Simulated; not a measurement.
# Geometry relaxation of Sr7ScTi6O21 (part 1 of 4)

- system: Sr7ScTi6O21 (defect cell, 35 atoms in the cell)
- method: DFT PBEsol, scalar-relativistic, plane waves, PAW, spin-polarised

The structure derives from a Materials Project entry. It belongs to a series of runs on one base structure; here: Sc_Ti, charge +0, atoms relaxed at the host's cell. Figures and captions count atoms from 1; the log counts them from 0 in places.

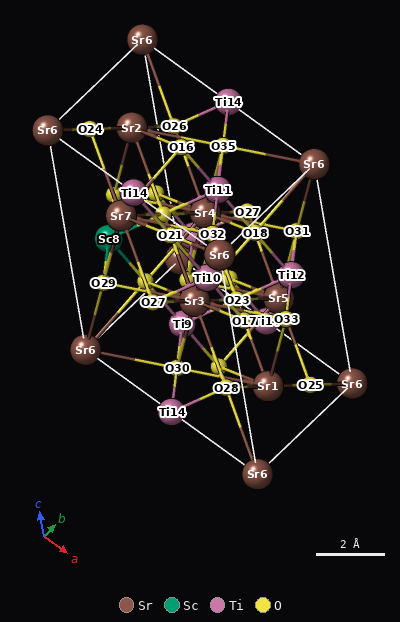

*The structure as given in the input (ball-and-stick view of the cell of the calculation, seen slightly off an axis; atoms are numbered from 1 in the order of the input). An atom can appear more than once, as a periodic image.*

### Summary

| quantity | value |
| --- | --- |
| outcome | converged |
| electrons treated | 279 |
| free energy | −53236.3432 eV |
| Fermi energy | 9.846 eV |
| gap on the k-point mesh | none (metallic) |
| net moment of the cell | 0.00 μB |
| integrated absolute moment | 0.00 μB |
| final volume | 412.41 Å³ |
| largest force (length of the vector) at the end | 0.026 eV/Å |
| hardware | 8 threads of Arm Neoverse V1, 24 GiB of memory available, shared host |
| wall time | 1.8 min (CPU time 14 min) |
| peak memory | 2.7 GiB |

### Notes

The program warns: starting moments were lost or changed.

### Input
```yaml
crystal:
  lattice:
    - [-3.8911418854, 3.8911418854, -3.8911418854]
    - [7.7822837707, 3.8911418854, 0.0]
    - [0.0, -7.7822837707, -3.8911418854]
  atoms:
    - { symbol: Sr, position: [0.8571428571, 0.4285714286, 0.1428571429] }
    - { symbol: Sr, position: [0.1428571429, 0.5714285714, 0.8571428571] }
    - { symbol: Sr, position: [0.5714285714, 0.2857142857, 0.4285714286] }
    - { symbol: Sr, position: [0.4285714286, 0.7142857143, 0.5714285714] }
    - { symbol: Sr, position: [0.7142857143, 0.8571428571, 0.2857142857] }
    - { symbol: Sr, position: [0.0, 0.0, 0.0] }
    - { symbol: Sr, position: [0.2857142857, 0.1428571429, 0.7142857143] }
    - { symbol: Sc, position: [0.0714285714, 0.2857142857, 0.4285714286], spin: 0.143 }
    - { symbol: Ti, position: [0.3571428571, 0.4285714286, 0.1428571429] }
    - { symbol: Ti, position: [0.7857142857, 0.1428571429, 0.7142857143] }
    - { symbol: Ti, position: [0.6428571429, 0.5714285714, 0.8571428571] }
    - { symbol: Ti, position: [0.9285714286, 0.7142857143, 0.5714285714] }
    - { symbol: Ti, position: [0.2142857143, 0.8571428571, 0.2857142857] }
    - { symbol: Ti, position: [0.5, 0.0, 0.0] }
    - { symbol: O, position: [0.2142857143, 0.3571428571, 0.2857142857], spin: 0.143 }
    - { symbol: O, position: [0.5, 0.5, 0.0] }
    - { symbol: O, position: [0.9285714286, 0.2142857143, 0.5714285714], spin: 0.143 }
    - { symbol: O, position: [0.7857142857, 0.6428571429, 0.7142857143] }
    - { symbol: O, position: [0.0714285714, 0.7857142857, 0.4285714286] }
    - { symbol: O, position: [0.3571428571, 0.9285714286, 0.1428571429] }
    - { symbol: O, position: [0.6428571429, 0.0714285714, 0.8571428571] }
    - { symbol: O, position: [0.3571428571, 0.4285714286, 0.6428571429], spin: 0.143 }
    - { symbol: O, position: [0.6428571429, 0.5714285714, 0.3571428571] }
    - { symbol: O, position: [0.0714285714, 0.2857142857, 0.9285714286] }
    - { symbol: O, position: [0.9285714286, 0.7142857143, 0.0714285714] }
    - { symbol: O, position: [0.2142857143, 0.8571428571, 0.7857142857] }
    - { symbol: O, position: [0.5, 0.0, 0.5] }
    - { symbol: O, position: [0.7857142857, 0.1428571429, 0.2142857143], spin: 0.143 }
    - { symbol: O, position: [0.1428571429, 0.0714285714, 0.3571428571], spin: 0.143 }
    - { symbol: O, position: [0.4285714286, 0.2142857143, 0.0714285714] }
    - { symbol: O, position: [0.8571428571, 0.9285714286, 0.6428571429] }
    - { symbol: O, position: [0.7142857143, 0.3571428571, 0.7857142857] }
    - { symbol: O, position: [0.0, 0.5, 0.5], spin: 0.143 }
    - { symbol: O, position: [0.2857142857, 0.6428571429, 0.2142857143] }
    - { symbol: O, position: [0.5714285714, 0.7857142857, 0.9285714286] }
  host:
    lattice:
      - [3.8911418854, 0.0, 0.0]
      - [0.0, 3.8911418854, 0.0]
      - [0.0, 0.0, 3.8911418854]
    atoms:
      - { symbol: Sr, position: [0.0, 0.0, 0.0] }
      - { symbol: Ti, position: [0.5, 0.5, 0.5] }
      - { symbol: O, position: [0.5, 0.0, 0.5] }
      - { symbol: O, position: [0.5, 0.5, 0.0] }
      - { symbol: O, position: [0.0, 0.5, 0.5] }
basis:
  ecutwfc: 420
  xc_grid: 2
kpoints:
  mp_grid: { grid: [3, 3, 3], shift: [0.0, 0.0, 0.0] }
hamiltonian:
  xc: pbesol
scf:
  occupations: { method: gaussian, width: 0.02 }
  lower_state_search: "off"
output:
  forces: true
  stress: false
  eigenvalues: true
  populations: true
  charged_corrections: { defect_position: [0.07142857, 0.28571429, 0.42857143] }
  write_density: true
  write_potential: true
  elf: true
  volumetric_format: npy
magnetization:
  spin_polarized: true
relax:
  adjacent_minimum: "off"
  f_tol: 0.03
  max_steps: 40
```

Command:
```bash
dft run input.yaml --threads 8 --pin off --max-ram 16384MiB --backend cpu --events-out ev --progress --plain --runs-dir out
```

### Log
```
Engine: dft, aarch64-unknown-linux-gnu
Pseudopotentials: kind: paw
Pseudopotential: Sr, paw, valence charge 10, recommended cutoff 420 eV (normal), Sr.paw
Pseudopotential: Sc, paw, valence charge 11, recommended cutoff 420 eV (normal), Sc.paw
Pseudopotential: Ti, paw, valence charge 12, recommended cutoff 420 eV (normal), Ti.paw
Pseudopotential: O, paw, valence charge 6, recommended cutoff 420 eV (normal), O.paw
Functional definition: PBEsol
  exchange = pbesol_x
  correlation = pbesol_c
Crystal: 35 atoms, lattice volume = 412.410 Å³
Basis set: ecut = 420 eV, 8083 PW (Γ), exchange–correlation on 96×120×120 points (8 copies of the dense FFT grid, shifted against one another)
Bands: 176, of which v1, the nominal top of the filled ones, is band 140 counted from 1 (139 counted from 0)
Symmetry: 6 space group operations
Space group: R-3 (ITA 148), of the structure as read, at distance tolerance 7.4e-5 Å
Magnetic group: BNS 148.17 (UNI 1247), of the structure as read, at distance tolerance 7.4e-5 Å
k-points: 6 of 27
Non-local potential: Sr, projectors of the file, l = 0: 3, l = 1: 2, l = 2: 2
Non-local potential: Sc, projectors of the file, l = 0: 3, l = 1: 2, l = 2: 3, l = 3: 1
Non-local potential: Ti, projectors of the file, l = 0: 3, l = 1: 2, l = 2: 3, l = 3: 1
Non-local potential: O, projectors of the file, l = 0: 2, l = 1: 2, l = 2: 1
PAW form: soft (Blöchl's): semilocal exchange-correlation on the pseudo side does not see the compensation charge
PAW frozen core: Sr, regenerated for the run's functional, and the local potential with it (the file was generated under x = pbe(κ = 0.804, μ = 0.2195149727645171), c = pbe(β = 0.06672455060314922))
PAW frozen core: Sc, regenerated for the run's functional, and the local potential with it (the file was generated under x = pbe(κ = 0.804, μ = 0.2195149727645171), c = pbe(β = 0.06672455060314922))
PAW frozen core: Ti, regenerated for the run's functional, and the local potential with it (the file was generated under x = pbe(κ = 0.804, μ = 0.2195149727645171), c = pbe(β = 0.06672455060314922))
PAW frozen core: O, regenerated for the run's functional, and the local potential with it (the file was generated under x = pbe(κ = 0.804, μ = 0.2195149727645171), c = pbe(β = 0.06672455060314922))
PAW one-centre angular grid: Sr, 110 points (default); XC on 64 Gauss nodes
PAW one-centre angular grid: Sc, 590 points (default); XC on 64 Gauss nodes
PAW one-centre angular grid: Ti, 590 points (default); XC on 64 Gauss nodes
PAW one-centre angular grid: O, 110 points (default); XC on 64 Gauss nodes
Initial density: superposition of atomic densities (chi_scale 0.1, normalization cell, long waves kept (reshape's long-wave potential 0.01 eV rms))
Starting moments: Σ|m| = 1.001 μB on 7 of 35 sites
Initial wavefunctions: pseudopotential atomic-orbital guess
Functional: x = pbesol(κ = 0.804, μ = 0.12345679012345678), c = pbesol(β = 0.046)
SCF iter   1: F=—  HF=-53238.407373 eV  |F-HF|=—  |Δ(HF+E_count)|=         —  Δρ=2.95e-2 (↑2.85e-2 ↓2.95e-2)  dr2=1.42e1  dr2_m=8.03e-2  M=0.132 μB ∫|m|=0.298 μB  β_m=0.30  ethr=3.10e-3  ⟨swp⟩=6.2  Hψ=9408  notcnv=0  defer=102
preconditioner: auto → Resta (q_TF=auto, 2.556 Å⁻¹)  ε∞=5.2  [insulator: Δε(μ)=0.034 eV  Ē_g=12.905 eV  σ=0.020 eV  W_gap=0.52  n_scr=108 (ndim 8)  ℏωp=26.4 eV  f_vac=0.000  D(μ)=8.46/eV (n_scr^D=42)  ε∞_Penn≈5.2]
spin=Collinear: Resta preconditioning applied to the charge; magnetization (m = ρ↑ − ρ↓) channel mixes plain (no charge-response kernel on spin).
SCF iter   2: F=—  HF=-53236.622238 eV  |F-HF|=—  |Δ(HF+E_count)|=    1.79e0  Δρ=1.91e-2 (↑1.89e-2 ↓1.91e-2)  dr2=5.62e0  dr2_m=3.79e-2  M=0.201 μB ∫|m|=0.331 μB  β_m=0.30  ethr=3.10e-3  ⟨swp⟩=2.3  Hψ=2528  notcnv=0  defer=352
SCF iter   3: F=—  HF=-53235.679450 eV  |F-HF|=—  |Δ(HF+E_count)|=   9.43e-1  Δρ=7.63e-3 (↑7.63e-3 ↓7.09e-3)  dr2=7.19e-1  dr2_m=1.43e-2  M=0.320 μB ∫|m|=0.423 μB  β_m=0.30  ethr=2.01e-3  ⟨swp⟩=3.0  Hψ=3476  notcnv=0  defer=352
SCF iter   4: F=—  HF=-53235.644517 eV  |F-HF|=—  |Δ(HF+E_count)|=   3.49e-2  Δρ=4.14e-3 (↑3.35e-3 ↓4.14e-3)  dr2=1.39e-1  dr2_m=1.05e-2  M=0.244 μB ∫|m|=0.348 μB  β_m=0.30  ethr=2.58e-4  ⟨swp⟩=2.0  Hψ=3254  notcnv=0  defer=352
SCF iter   5: F=—  HF=-53235.652824 eV  |F-HF|=—  |Δ(HF+E_count)|=   8.31e-3  Δρ=2.46e-3 (↑2.27e-3 ↓2.46e-3)  dr2=3.85e-2  dr2_m=6.39e-3  M=0.219 μB ∫|m|=0.317 μB  β_m=0.30  ethr=4.98e-5  ⟨swp⟩=2.7  Hψ=3403  notcnv=0  defer=352
SCF iter   6: F=—  HF=-53235.665398 eV  |F-HF|=—  |Δ(HF+E_count)|=   1.26e-2  Δρ=1.47e-3 (↑1.47e-3 ↓1.46e-3)  dr2=8.04e-3  dr2_m=4.37e-3  M=0.187 μB ∫|m|=0.279 μB  β_m=0.30  ethr=1.38e-5  ⟨swp⟩=2.2  Hψ=2866  notcnv=0  defer=352
SCF iter   7: F=—  HF=-53235.668741 eV  |F-HF|=—  |Δ(HF+E_count)|=   3.34e-3  Δρ=1.01e-3 (↑1.01e-3 ↓7.86e-4)  dr2=5.57e-4  dr2_m=2.94e-3  M=0.164 μB ∫|m|=0.250 μB  β_m=0.30  ethr=2.88e-6  ⟨swp⟩=2.0  Hψ=3448  notcnv=0  defer=352
SCF iter   8: F=—  HF=-53235.669451 eV  |F-HF|=—  |Δ(HF+E_count)|=   7.10e-4  Δρ=7.64e-4 (↑7.38e-4 ↓7.64e-4)  dr2=1.51e-4  dr2_m=2.07e-3  M=0.144 μB ∫|m|=0.223 μB  β_m=0.30  ethr=2.00e-7  ⟨swp⟩=1.9  Hψ=2409  notcnv=0  defer=352
Mixer restart at iter 8: flushing history
spin-set hold released at iteration 8 (site moments contracting): the magnetisation degrees of freedom join the quasi-Newton model from the next iteration; the mixer history was flushed
SCF iter   9: F=—  HF=-53235.669928 eV  |F-HF|=—  |Δ(HF+E_count)|=   4.77e-4  Δρ=6.31e-4 (↑6.23e-4 ↓6.31e-4)  dr2=9.06e-5  dr2_m=1.45e-3  M=0.129 μB ∫|m|=0.201 μB  β_m=0.47  ethr=5.42e-8  ⟨swp⟩=2.0  Hψ=2876  notcnv=0  defer=352
SCF iter  10: F=—  HF=-53235.670891 eV  |F-HF|=—  |Δ(HF+E_count)|=   9.62e-4  Δρ=2.63e-4 (↑2.31e-4 ↓2.63e-4)  dr2=1.25e-5  dr2_m=2.29e-4  M=0.075 μB ∫|m|=0.117 μB  β_m=0.82  ethr=8.06e-9  ⟨swp⟩=22.2  Hψ=24636  notcnv=0
SCF iter  11: F=—  HF=-53235.671121 eV  |F-HF|=—  |Δ(HF+E_count)|=   2.30e-4  Δρ=1.44e-4 (↑1.44e-4 ↓8.82e-5)  dr2=1.44e-4  dr2_m=2.34e-5  M=0.030 μB ∫|m|=0.047 μB  β_m=0.71  ethr=4.49e-9  ⟨swp⟩=14.9  Hψ=20719  notcnv=0
iter 12 did not close the SCF: its close was put off for a magnetic moment that had not settled (scf_convergence_deferred on its scf_iter line)
SCF iter  12: F=-53235.671106 eV  HF=-53235.671115 eV  |F-HF|=8.37e-6  |Δ(HF+E_count)|=   6.28e-6  Δρ=6.49e-5 (↑5.78e-5 ↓6.49e-5)  dr2=1.41e-5  dr2_m=1.15e-5  M=0.020 μB ∫|m|=0.032 μB  β_m=0.85  ethr=4.49e-9  ⟨swp⟩=11.7  Hψ=17241  notcnv=0
iter 13 did not close the SCF: its close was put off for a magnetic moment that had not settled (scf_convergence_deferred on its scf_iter line)
SCF iter  13: F=-53235.671124 eV  HF=-53235.671125 eV  |F-HF|=1.39e-6  |Δ(HF+E_count)|=   1.07e-5  Δρ=2.98e-5 (↑1.52e-5 ↓2.98e-5)  dr2=2.41e-6  dr2_m=1.50e-6  M=0.006 μB ∫|m|=0.010 μB  β_m=0.92  ethr=4.49e-9  ⟨swp⟩=10.0  Hψ=16350  notcnv=0
iter 14 did not close the SCF: its close was put off for a magnetic moment that had not settled (scf_convergence_deferred on its scf_iter line)
SCF iter  14: F=-53235.671122 eV  HF=-53235.671128 eV  |F-HF|=5.24e-6  |Δ(HF+E_count)|=   2.20e-6  Δρ=2.46e-5 (↑2.46e-5 ↓1.56e-5)  dr2=5.75e-6  dr2_m=1.51e-7  M=0.001 μB ∫|m|=0.002 μB  β_m=0.74  ethr=8.63e-10  ⟨swp⟩=9.2  Hψ=15788  notcnv=0
SCF iter  15: F=-53235.671127 eV  HF=-53235.671127 eV  |F-HF|=4.41e-8  |Δ(HF+E_count)|=   9.51e-7  Δρ=2.83e-6 (↑1.40e-6 ↓2.83e-6)  dr2=5.68e-8  dr2_m=6.31e-9  M=-0.000 μB ∫|m|=0.000 μB  ethr=8.63e-10  ⟨swp⟩=9.0  Hψ=15428  notcnv=0
WARN: the starting moments were not kept: the SCF closed with an absolute magnetisation of 2.1e-4 μB, where they sum to 1.001 μB in size (7 sites). That is at most 0.1 of that sum. Measured as dr2_m measures the in/out step, that magnetisation stands 2.1e-9 eV from none, at or under the dr2_threshold of 2.3e-5 eV: it is no larger than a step whose dr2_m would equal this threshold. The system may hold no moment; this SCF shows only that its start led to no more than that. To try another start: raise the starting moments (crystal.atoms[].spin, magnetization.per_species, magnetization.initial_magnetization, or on a non-collinear deck that types none of these the spinor_matrix: blocks that start its atoms; where the total moment is fixed, keep their sum and leave initial_magnetization as it is; typed ones take the place of any that the run laid by itself, positive ones on a crystal's lanthanoids without a Hubbard term where scf.initial_density.shell_occupations: [] is typed) or, if the notice of its spin-set hold's release reads "site moments contracting" or "site moments show no strong build", lengthen the hold (scf.mixing.spin_hold: { on: { confirm: 4 } }). Each may lead to a state that holds a moment. A second SCF, from the converged charge density, with the starting moments and any scf.initial_density.shell_occupations laid on it anew, would have followed, and was not run: the deck does not ask for one (magnetization.retry_lost_moments is false, the default). To let it run, set magnetization.retry_lost_moments: true and run the deck again, where that key's refused combinations let it; where memory then withholds it, that run's warning says so.
SCF 1 converged in 15 iterations: F = -53235.671127 eV  dr2 = 5.68e-8
  greatest PAW one-centre occupation: 0.999 electrons in one spin orbital (limit 2), on the Ti atom at site 13 (counted from 0), in its partial waves of l = 0
relax step   1: F+E_penalty+E_count = -53235.67112657 eV  Δ(F+E_penalty+E_count) = +0.000e0 eV  max|allowed force component| = 2.821e0 eV/Å  Δτ_max = 0.0000 Å  (15 SCF iters, dr2 threshold 2.25e-5 eV, accepted)
Initial density: handed on by an earlier stage of this run
Starting moments: Σ|m| = 1.001 μB on 7 of 35 sites; this step starts from the density that it was given
Initial wavefunctions: those handed on with the density
iter 1 solved again at ethr=2.40e-4 eV; its pass at ethr=3.10e-3 eV (dr2=6.68e-1 eV) is discarded
SCF iter   1: F=—  HF=-53236.366954 eV  |F-HF|=—  |Δ(HF+E_count)|=         —  Δρ=4.82e-3 (↑4.82e-3 ↓4.67e-3)  dr2=6.76e-1  dr2_m=1.63e-3  M=0.001 μB ∫|m|=0.016 μB  β_m=0.30  ethr=2.40e-4  ⟨swp⟩=1.3  Hψ=6372  notcnv=0  defer=352
preconditioner: auto → Resta (q_TF=auto, 2.556 Å⁻¹)  ε∞=5.2  [insulator: Δε(μ)=0.047 eV  Ē_g=13.101 eV  σ=0.020 eV  W_gap=0.74  n_scr=108 (ndim 8)  ℏωp=26.8 eV  f_vac=0.000  D(μ)=10.48/eV (n_scr^D=66)  ε∞_Penn≈5.2]
spin=Collinear: Resta preconditioning applied to the charge; magnetization (m = ρ↑ − ρ↓) channel mixes plain (no charge-response kernel on spin).
SCF iter   2: F=—  HF=-53236.269795 eV  |F-HF|=—  |Δ(HF+E_count)|=   9.72e-2  Δρ=2.65e-3 (↑2.65e-3 ↓2.47e-3)  dr2=1.77e-1  dr2_m=8.78e-4  M=0.001 μB ∫|m|=0.012 μB  β_m=0.40  ethr=2.40e-4  ⟨swp⟩=2.0  Hψ=2140  notcnv=0  defer=352
SCF iter   3: F=—  HF=-53236.229717 eV  |F-HF|=—  |Δ(HF+E_count)|=   4.01e-2  Δρ=1.23e-3 (↑1.23e-3 ↓1.17e-3)  dr2=4.20e-2  dr2_m=2.31e-4  M=0.001 μB ∫|m|=0.006 μB  β_m=0.50  ethr=6.34e-5  ⟨swp⟩=2.0  Hψ=2844  notcnv=0  defer=352
SCF iter   4: F=—  HF=-53236.216791 eV  |F-HF|=—  |Δ(HF+E_count)|=   1.29e-2  Δρ=3.65e-4 (↑3.58e-4 ↓3.65e-4)  dr2=1.89e-3  dr2_m=3.11e-6  M=0.001 μB ∫|m|=0.002 μB  β_m=0.62  ethr=1.50e-5  ⟨swp⟩=2.0  Hψ=2922  notcnv=0  defer=352
SCF iter   5: F=—  HF=-53236.216704 eV  |F-HF|=—  |Δ(HF+E_count)|=   8.68e-5  Δρ=2.40e-4 (↑2.40e-4 ↓2.38e-4)  dr2=8.26e-4  dr2_m=4.83e-8  M=0.001 μB ∫|m|=0.001 μB  β_m=0.57  ethr=6.78e-7  ⟨swp⟩=2.0  Hψ=3070  notcnv=0  defer=352
SCF iter   6: F=—  HF=-53236.216602 eV  |F-HF|=—  |Δ(HF+E_count)|=   1.02e-4  Δρ=6.06e-5 (↑6.00e-5 ↓6.06e-5)  dr2=3.40e-5  dr2_m=2.24e-7  M=0.000 μB ∫|m|=0.001 μB  β_m=0.77  ethr=2.96e-7  ⟨swp⟩=2.0  Hψ=2612  notcnv=0  defer=352
SCF iter   7: F=-53236.216611 eV  HF=-53236.216624 eV  |F-HF|=1.32e-5  |Δ(HF+E_count)|=   2.20e-5  Δρ=3.44e-5 (↑3.44e-5 ↓3.41e-5)  dr2=1.74e-5  dr2_m=9.25e-9  M=0.000 μB ∫|m|=0.000 μB  ethr=1.22e-8  ⟨swp⟩=21.0  Hψ=22525  notcnv=0
the starting moments were not kept: the SCF closed with an absolute magnetisation of 3.7e-4 μB, where they sum to 1.001 μB in size (7 sites). That is at most 0.1 of that sum. Measured as dr2_m measures the in/out step, that magnetisation stands 7.1e-9 eV from none, at or under the dr2_threshold of 1.0e-4 eV: it is no larger than a step whose dr2_m would equal this threshold.
SCF 2 converged in 7 iterations: F = -53236.216611 eV  dr2 = 1.74e-5
[... from here on the iterations of each SCF are left out, up to the last one ...]
relax step   2: F+E_penalty+E_count = -53236.21661123 eV  Δ(F+E_penalty+E_count) = -5.455e-1 eV  max|allowed force component| = 4.643e-1 eV/Å  Δτ_max = 0.0735 Å  (7 SCF iters, dr2 threshold 1.00e-4 eV, accepted)
preconditioner: auto → Resta (q_TF=auto, 2.556 Å⁻¹)  ε∞=5.2  [insulator: Δε(μ)=0.048 eV  Ē_g=13.091 eV  σ=0.020 eV  W_gap=0.74  n_scr=108 (ndim 8)  ℏωp=26.8 eV  f_vac=0.000  D(μ)=10.53/eV (n_scr^D=66)  ε∞_Penn≈5.2]
spin=Collinear: Resta preconditioning applied to the charge; magnetization (m = ρ↑ − ρ↓) channel mixes plain (no charge-response kernel on spin).
the starting moments were not kept: the SCF closed with an absolute magnetisation of 1.1e-4 μB, where they sum to 1.001 μB in size (7 sites). That is at most 0.1 of that sum. Measured as dr2_m measures the in/out step, that magnetisation stands 4.5e-10 eV from none, at or under the dr2_threshold of 1.3e-5 eV: it is no larger than a step whose dr2_m would equal this threshold.
SCF 3 converged in 7 iterations: F = -53236.304867 eV  dr2 = 4.98e-6
relax step   3: F+E_penalty+E_count = -53236.30486700 eV  Δ(F+E_penalty+E_count) = -8.826e-2 eV  max|allowed force component| = 3.641e-1 eV/Å  Δτ_max = 0.0555 Å  (7 SCF iters, dr2 threshold 1.35e-5 eV, accepted)
preconditioner: auto → Resta (q_TF=auto, 2.556 Å⁻¹)  ε∞=5.2  [insulator: Δε(μ)=0.048 eV  Ē_g=13.100 eV  σ=0.020 eV  W_gap=0.74  n_scr=108 (ndim 8)  ℏωp=26.8 eV  f_vac=0.000  D(μ)=10.33/eV (n_scr^D=66)  ε∞_Penn≈5.2]
spin=Collinear: Resta preconditioning applied to the charge; magnetization (m = ρ↑ − ρ↓) channel mixes plain (no charge-response kernel on spin).
the starting moments were not kept: the SCF closed with an absolute magnetisation of 2.0e-5 μB, where they sum to 1.001 μB in size (7 sites). That is at most 0.1 of that sum. Measured as dr2_m measures the in/out step, that magnetisation stands 2.3e-11 eV from none, at or under the dr2_threshold of 8.3e-6 eV: it is no larger than a step whose dr2_m would equal this threshold.
SCF 4 converged in 7 iterations: F = -53236.336728 eV  dr2 = 5.03e-7
  greatest PAW one-centre occupation: 0.999 electrons in one spin orbital (limit 2), on the Ti atom at site 12 (counted from 0), in its partial waves of l = 0
relax step   4: F+E_penalty+E_count = -53236.33672812 eV  Δ(F+E_penalty+E_count) = -3.186e-2 eV  max|allowed force component| = 7.946e-2 eV/Å  Δτ_max = 0.0182 Å  (7 SCF iters, dr2 threshold 8.29e-6 eV, accepted)
```
